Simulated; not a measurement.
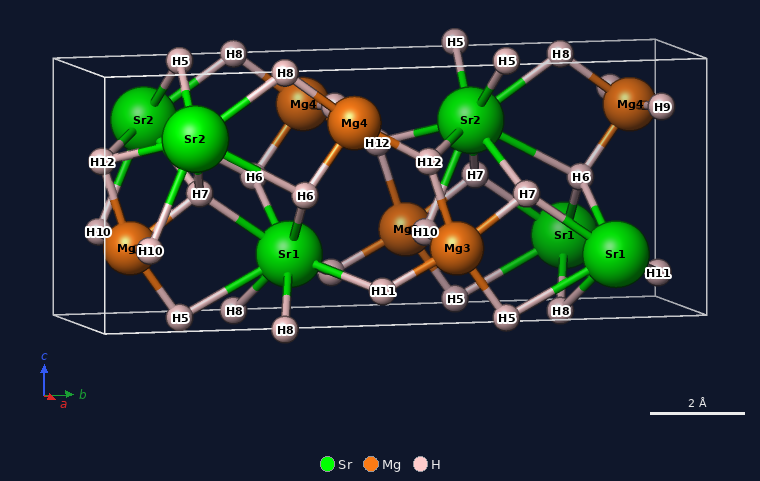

**Figure 1.** The input geometry (ball-and-stick view of the cell 2 times as large as that of the calculation, set on its symmetry axes, seen slightly off an axis; atoms are numbered from 1 in the order of the input). An atom can appear more than once, as a periodic image.

**Band-structure calculation of SrMgH$_{4}$**

SrMgH$_{4}$ (Cmc2₁, 12 atoms in the cell), computed with DFT, r2SCAN+rVV10, plane waves, PAW, no spin polarisation.

The structure derives from a Materials Project entry. The geometry comes from this level: r2scan-rvv10. Figures and captions count atoms from 1; the log counts them from 0 in places.

## The program's output
```
scf.n_extra_bands = 7 over 24 filled bands (N_el = 48.0): the run solves 31 bands
Engine: dft, aarch64-unknown-linux-gnu
Pseudopotentials: kind: paw
Pseudopotential: Sr, paw, valence charge 10, recommended cutoff 500 eV (meta_gga), Sr.paw
Pseudopotential: Mg, paw, valence charge 10, recommended cutoff 500 eV (meta_gga), Mg.paw
Pseudopotential: H, paw, valence charge 1, recommended cutoff 500 eV (meta_gga), H.paw
Functional definition: r2SCAN+rVV10
  parameter k0 = 0.174
  parameter k1 = 0.065
  parameter a1 = 4.9479
  exchange = r2scan_x(k0 = k0, k1 = k1, a1 = a1)
  correlation = r2scan_c + rvv10(11.95, 0.0093)
Crystal: 12 atoms, lattice volume = 146.822 Å³
Basis set: ecut = 500 eV, 3727 PW (Γ), exchange–correlation on 240×240×192 points (64 copies of the dense FFT grid, shifted against one another)
Bands: 31, of which v1, the nominal top of the filled ones, is band 24 counted from 1 (23 counted from 0)
Symmetry: 4 space group operations
Space group: Cmc21 (ITA 36), of the structure as read, at distance tolerance 5.3e-5 Å
k-points: 84 of 384 (time reversal used)
Non-local potential: Sr, projectors of the file, l = 0: 3, l = 1: 2, l = 2: 2
Non-local potential: Mg, projectors of the file, l = 0: 3, l = 1: 2, l = 2: 1
Non-local potential: H, projectors of the file, l = 0: 2, l = 1: 1
PAW form: soft (Blöchl's): semilocal exchange-correlation on the pseudo side does not see the compensation charge
rVV10 density: all electrons in the spheres
PAW frozen core: Sr, regenerated for the run's functional (the file was generated under x = pbe(κ = 0.804, μ = 0.2195149727645171), c = pbe(β = 0.06672455060314922))
PAW frozen core: Mg, regenerated for the run's functional (the file was generated under x = pbe(κ = 0.804, μ = 0.2195149727645171), c = pbe(β = 0.06672455060314922))
PAW one-centre angular grid: Sr, 302 points (default); XC on 160 Gauss nodes
PAW one-centre angular grid: Mg, 302 points (default); XC on 224 Gauss nodes
PAW one-centre angular grid: H, 302 points (default); XC on 160 Gauss nodes
Initial density: superposition of atomic densities (neutral atoms: chi_scale 0, normalization atom), corrected by the library's trained network
Initial wavefunctions: pseudopotential atomic-orbital guess
Functional: x = r2scan, c = r2scan + rvv10(b = 11.95, C = 0.0093); τ floored in thin density (d = 2e-4 eV/Å³)
SCF iter   1: F=—  HF=-11092.341935 eV  |F-HF|=—  |Δ(HF+E_count)|=         —  Δρ=4.99e-3  dr2=2.27e-2  dr2_τ=2.39e-2  ethr=1.77e-3  ⟨swp⟩=10.0  Hψ=15797  notcnv=0  defer=3
preconditioner: auto → Resta (q_TF=auto, 2.264 Å⁻¹)  ε∞=3.5  [insulator: Δε(μ)=3.121 eV  Ē_g=7.794 eV  σ=0.030 eV  W_gap=1.00  n_scr=30 (ndim 8)  ℏωp=12.3 eV  f_vac=0.000  D(μ)=0.00/eV (n_scr^D=0)  ε∞_Penn≈3.5]
SCF iter   2: F=—  HF=-11092.479772 eV  |F-HF|=—  |Δ(HF+E_count)|=   1.38e-1  Δρ=2.93e-3  dr2=1.18e-2  dr2_τ=3.49e-4  ethr=4.72e-5  ⟨swp⟩=3.5  Hψ=6196  notcnv=0  defer=176
SCF iter   3: F=—  HF=-11092.479478 eV  |F-HF|=—  |Δ(HF+E_count)|=   2.94e-4  Δρ=5.87e-4  dr2=3.34e-4  dr2_τ=4.51e-5  ethr=2.46e-5  ⟨swp⟩=2.9  Hψ=3713  notcnv=0  defer=176
SCF iter   4: F=—  HF=-11092.479781 eV  |F-HF|=—  |Δ(HF+E_count)|=   3.03e-4  Δρ=2.42e-4  dr2=5.10e-5  dr2_τ=3.76e-6  ethr=6.97e-7  ⟨swp⟩=2.0  Hψ=3596  notcnv=0  defer=176
SCF iter   5: F=—  HF=-11092.479689 eV  |F-HF|=—  |Δ(HF+E_count)|=   9.20e-5  Δρ=3.98e-5  dr2=2.47e-6  dr2_τ=8.06e-7  ethr=1.06e-7  ⟨swp⟩=2.0  Hψ=3741  notcnv=0  defer=176
SCF iter   6: F=—  HF=-11092.479689 eV  |F-HF|=—  |Δ(HF+E_count)|=   4.22e-8  Δρ=1.09e-5  dr2=2.04e-7  dr2_τ=5.45e-9  ethr=5.14e-9  ⟨swp⟩=2.0  Hψ=3702  notcnv=0  defer=176
SCF iter   7: F=-11092.479689 eV  HF=-11092.479689 eV  |F-HF|=2.98e-9  |Δ(HF+E_count)|=   3.56e-8  Δρ=1.64e-6  dr2=4.94e-9  dr2_τ=1.50e-10  ethr=2.08e-10  ⟨swp⟩=12.5  Hψ=13758  notcnv=0
SCF 1 converged in 7 iterations: F = -11092.479689 eV  dr2 = 4.94e-9
  greatest PAW one-centre occupation: 1.000 electrons in one spin orbital (limit 2), on the Mg atom at site 3 (counted from 0), in its partial waves of l = 0
NSCF: frozen V_eff on 9 k-points
SCF converged after 7 iterations
Free energy (F): -11092.479689 eV
Harris-Foulkes:  -11092.479689 eV  (|F-HF|=2.98e-9)
Internal energy: -11092.479689 eV  (E = F + TS)
E sigma→0 (E₀):  -11092.479689 eV
Fermi energy:    5.628669 eV
--- Per-component energies (eV) ---
  E_band       = -995.206721
  E_kinetic    = 754.756125
  E_local      = -4881.891506  (includes V_loc(G=0)·N_el)
  E_nonlocal   = 604.305751
  E_hartree    = 1605.556226
  E_xc         = -453.584352
  E_vxc        = -537.578103  (∫ρ·V_xc dr)
  E_paw        = -6027.101218  (= ΣΔE_a)
  E_vpaw       = -173.664162  (= ΣTr[D̂ρ^β])
  E_aug_tail   = -0.002129  (compensation charges beyond the density's cutoff)
  E_vtau       = 27.754668  (kinetic-family band-sum trace: ∫τ·v_τ [+ j·A + Jᵃ·Aᵃ] dr)
  E_ewald      = -2694.174097
  E_core_change = -0.344489  (= ΣΔE_core)
  E_smearing   = -0.000000  (= −TS)
  E_closure    = -0.000000  (closes the sum)
  Σ components = -11092.479689   (vs F -11092.479689, Δ=0.00e0)
--- Forces (eV/Å), atoms counted from 1 ---
  atom   1  Sr     0.00000000    -0.00870734     0.00654189
  atom   2  Sr     0.00000000     0.00870734     0.00654189
  atom   3  Mg     0.00000000     0.00594650    -0.00522870
  atom   4  Mg     0.00000000    -0.00594650    -0.00522870
  atom   5  H      0.00000000    -0.00180409    -0.00299367
  atom   6  H      0.00000000     0.00180409    -0.00299367
  atom   7  H      0.00000000    -0.00424873     0.00180097
  atom   8  H      0.00000000     0.00424873     0.00180097
  atom   9  H      0.00000000     0.00413881    -0.00179676
  atom  10  H      0.00000000    -0.00413881    -0.00179676
  atom  11  H      0.00000000    -0.00013283     0.00166428
  atom  12  H      0.00000000     0.00013283     0.00166428
  max |Σ_I F_I| component: 2.40e-5 eV/Å
--- Stress (GPa, compression-positive) ---
        0.032005       0.000000       0.000000
        0.000000      -0.003313       0.000000
        0.000000       0.000000       0.022384
  P = ⅓ Tr σ = 0.0170 GPa (0.170 kbar)
--- Band table (eV; the first three rows and the last of 84) ---
  k-point 0: bands = ["-72.7974", "-72.7972", "-37.9199", "-37.9195", "-37.9019", "-37.9011", "-37.8877", "-37.8874", "-30.9087", "-30.8975", "-12.4479", "-12.4465", "-12.3276", "-12.3247", "-12.1858", "-12.1594", "-2.3718", "-0.0497", "1.2089", "1.2848", "2.2253", "2.8552", "2.8960", "3.5348", "7.8937", "7.9895", "9.0978", "9.1432", "10.0194", "10.1026", "10.4464"]
  k-point 1: bands = ["-72.7974", "-72.7972", "-37.9199", "-37.9196", "-37.9019", "-37.9011", "-37.8877", "-37.8874", "-30.9079", "-30.8982", "-12.4505", "-12.4451", "-12.3301", "-12.3283", "-12.1839", "-12.1611", "-2.2265", "-0.0724", "0.9444", "1.2673", "2.3160", "2.5941", "3.0321", "3.6735", "7.7309", "8.6488", "8.9875", "9.0689", "9.6102", "10.2974", "10.4446"]
  k-point 2: bands = ["-72.7973", "-72.7972", "-37.9198", "-37.9196", "-37.9018", "-37.9013", "-37.8876", "-37.8874", "-30.9057", "-30.9001", "-12.4532", "-12.4452", "-12.3383", "-12.3320", "-12.1789", "-12.1657", "-1.8110", "-0.4833", "0.8754", "1.4079", "2.0502", "2.1289", "3.4643", "3.8083", "8.0343", "8.8192", "8.9965", "9.1117", "9.4760", "10.0670", "10.8104"]
  k-point 83: bands = ["-72.7973", "-72.7973", "-37.9197", "-37.9197", "-37.9016", "-37.9016", "-37.8875", "-37.8875", "-30.9029", "-30.9029", "-12.4727", "-12.4727", "-12.3163", "-12.3163", "-12.1722", "-12.1722", "-0.8883", "-0.8883", "0.3148", "0.3148", "2.9199", "2.9199", "3.3927", "3.3927", "8.6021", "8.6021", "9.1889", "9.1889", "9.1943", "9.1943", "10.3297"]
```

## File bands.tsv
```
# k_distance	band_0	band_1	band_2	band_3	band_4	band_5	band_6	band_7	band_8	band_9	band_10	band_11	band_12	band_13	band_14	band_15	band_16	band_17	band_18	band_19	band_20	band_21	band_22	band_23	band_24	band_25	band_26	band_27	band_28	band_29	band_30
# fermi_ev = 5.628669
# lock_threshold_ev = 1e-6
# [0, 0, 0] at k_distance = 0.000000
# [-0.5, 0.5, 0] at k_distance = 0.467879
# [-0.2716626592, 0.7283373408, 0] at k_distance = 1.193741
# [0.2716626592, 0.2716626592, 0] at k_distance = 1.681469
# [0, 0, 0.5] at k_distance = 2.715080
# [0.2716626592, 0.2716626592, 0.5] at k_distance = 3.578669
# [-0.2716626592, 0.7283373408, 0.5] at k_distance = 4.066397
# [-0.5, 0.5, 0.5] at k_distance = 4.792260
# [0, 0.5, 0] at k_distance = 5.796690
# levels_relative_to = fermi_ev
# free_energy_ev = -11092.479689
# largest_residual_norms_ev = 1.499e-3 1.441e-3 1.701e-3 1.702e-3 1.560e-3 1.607e-3 1.737e-3 1.614e-3 1.419e-3 2.932e-3 2.512e-3 3.055e-3 2.949e-3 3.370e-3 2.525e-3 3.834e-3 2.123e-3 1.767e-3 1.593e-3 1.909e-3 1.993e-3 2.393e-3 1.686e-3 1.140e-3 1.584e-3 1.249e-3 1.216e-3 1.641e-3 1.198e-3 1.893e-3 1.675e-3
0.000000	-78.426053	-78.425861	-43.548556	-43.548208	-43.530591	-43.529743	-43.516357	-43.516037	-36.537358	-36.526121	-18.076565	-18.075120	-17.956243	-17.953377	-17.814450	-17.788080	-8.000460	-5.678322	-4.419738	-4.343840	-3.403404	-2.773460	-2.732657	-2.093870	2.265001	2.360804	3.469084	3.514500	4.390682	4.473970	4.817756
0.467879	-78.426056	-78.425869	-43.548556	-43.548202	-43.530592	-43.529745	-43.516377	-43.516028	-36.536445	-36.526997	-18.067710	-18.054358	-17.986183	-17.958773	-17.816621	-17.785909	-7.478737	-6.707956	-4.244000	-3.540245	-3.458984	-3.400829	-2.893519	-1.555496	2.395160	2.761206	3.084096	3.437976	3.756387	4.075152	4.885896
1.193741	-78.426009	-78.425812	-43.550702	-43.550316	-43.530476	-43.529633	-43.516252	-43.515922	-36.516878	-36.516237	-18.118476	-18.105466	-17.992901	-17.987933	-17.940605	-17.929490	-6.096359	-4.964599	-4.937105	-4.218634	-3.853684	-3.560947	-3.490756	-2.674271	1.905976	2.037468	2.797831	3.094799	4.252619	4.874110	5.240737
1.681469	-78.426009	-78.425812	-43.550702	-43.550316	-43.530476	-43.529633	-43.516252	-43.515922	-36.516878	-36.516237	-18.118476	-18.105466	-17.992901	-17.987933	-17.940605	-17.929490	-6.096359	-4.964599	-4.937105	-4.218634	-3.853684	-3.560947	-3.490756	-2.674271	1.905976	2.037468	2.797831	3.094799	4.252619	4.874110	5.240737
2.715080	-78.425956	-78.425956	-43.548377	-43.548377	-43.530226	-43.530226	-43.516160	-43.516160	-36.531544	-36.531544	-18.078845	-18.078845	-17.966569	-17.966569	-17.800893	-17.800893	-6.815418	-6.815418	-4.365100	-4.365100	-3.760348	-3.760348	-1.869574	-1.869574	3.010562	3.010562	3.215223	3.215223	4.016900	4.016900	5.597829
3.578669	-78.425916	-78.425916	-43.550504	-43.550504	-43.530110	-43.530110	-43.516046	-43.516046	-36.516449	-36.516449	-18.104683	-18.104683	-18.003702	-18.003702	-17.936164	-17.936164	-5.519321	-5.519321	-4.363207	-4.363207	-4.218893	-4.218893	-2.854589	-2.854589	2.370594	2.370594	3.387049	3.387049	4.400052	4.400052	4.743872
4.066397	-78.425916	-78.425916	-43.550504	-43.550504	-43.530110	-43.530110	-43.516046	-43.516046	-36.516449	-36.516449	-18.104683	-18.104683	-18.003702	-18.003702	-17.936164	-17.936164	-5.519321	-5.519321	-4.363207	-4.363207	-4.218893	-4.218893	-2.854589	-2.854589	2.370594	2.370594	3.387049	3.387049	4.400052	4.400052	4.743872
4.792260	-78.425954	-78.425954	-43.548377	-43.548377	-43.530232	-43.530232	-43.516160	-43.516160	-36.531521	-36.531521	-18.101404	-18.101404	-17.945009	-17.945009	-17.800905	-17.800905	-6.516981	-6.516981	-5.313896	-5.313896	-2.708764	-2.708764	-2.235966	-2.235966	2.973424	2.973424	3.560211	3.560211	3.565679	3.565679	4.701037
5.796690	-78.426006	-78.425820	-43.550743	-43.550357	-43.530477	-43.529632	-43.516249	-43.515922	-36.516656	-36.515892	-18.119447	-18.113642	-17.991404	-17.990016	-17.938395	-17.928849	-6.091156	-5.127790	-4.445933	-4.245235	-4.123076	-3.604391	-3.459121	-2.760585	1.840537	2.287399	2.833324	3.489014	3.646724	4.730347	5.186125
```

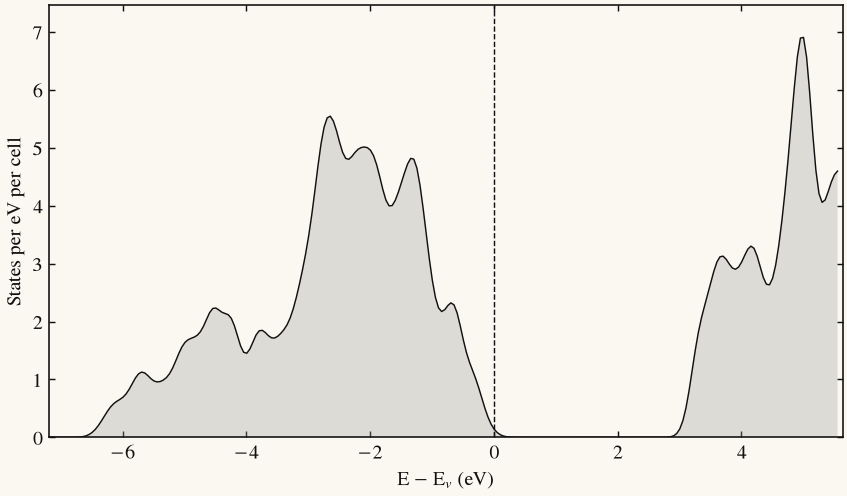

**Figure 2.** Density of states (the curve is built from the levels of the k mesh with Gaussians 0.3 eV wide, which also blur the band edges), with energies from the valence-band top. There is a gap of 3.14 eV on the k-point mesh. Small ripples come from the finite k-point mesh.

This output came from the following input.

## Input
```yaml
crystal:
  lattice:
    - [1.9765264061, -6.7145473555, 0.0]
    - [1.9765264061, 6.7145473555, 0.0]
    - [0.0, 0.0, 5.5314822642]
  atoms:
    - { symbol: Sr, position: [0.1507279142, 0.8492720858, 0.2481500934] }
    - { symbol: Sr, position: [0.8492720858, 0.1507279142, 0.7481500934] }
    - { symbol: Mg, position: [0.4148245325, 0.5851754675, 0.2909964708] }
    - { symbol: Mg, position: [0.5851754675, 0.4148245325, 0.7909964708] }
    - { symbol: H, position: [0.3328274952, 0.6671725048, 0.0145506018] }
    - { symbol: H, position: [0.6671725048, 0.3328274952, 0.5145506018] }
    - { symbol: H, position: [0.2994156553, 0.7005843447, 0.4951817989] }
    - { symbol: H, position: [0.7005843447, 0.2994156553, 0.9951817989] }
    - { symbol: H, position: [0.0750812188, 0.9249187812, 0.8182527618] }
    - { symbol: H, position: [0.9249187812, 0.0750812188, 0.3182527618] }
    - { symbol: H, position: [0.5383289518, 0.4616710482, 0.1318672833] }
    - { symbol: H, position: [0.4616710482, 0.5383289518, 0.6318672833] }
kpoints:
  mp_grid: { grid: [8, 8, 6] }
  band_path:
    path:
      - [0.0, 0.0, 0.0]
      - [-0.5, 0.5, 0.0]
      - [-0.2716626592, 0.7283373408, 0.0]
      - [0.2716626592, 0.2716626592, 0.0]
      - [0.0, 0.0, 0.5]
      - [0.2716626592, 0.2716626592, 0.5]
      - [-0.2716626592, 0.7283373408, 0.5]
      - [-0.5, 0.5, 0.5]
      - [0.0, 0.5, 0.0]
    npoints: 1
hamiltonian:
  xc: r2scan
  dispersion: rvv10
scf:
  occupations: { method: fermi_dirac, width: 0.03 }
  n_extra_bands: 7
output:
  forces: true
  stress: true
  eigenvalues: true
```

Launch command:
```bash
dft run input.yaml --threads 4 --pin off --max-ram 4608MiB --backend cpu --events-out ev --progress --plain --runs-dir out
```

## Key numbers

```csv
quantity,value
outcome,converged
space group (tolerance 0.01 Å),Cmc2₁ (36)
electrons treated,48
free energy,−11092.4797 eV
Fermi energy,5.629 eV
gap on the k-point mesh,3.14 eV
pressure,0.02 GPa
largest force (length of the vector),0.011 eV/Å
hardware,"4 threads of Arm Neoverse V1, 24 GiB of memory available, shared host"
wall time,38 s (CPU time 2.5 min)
peak memory,1.3 GiB
```
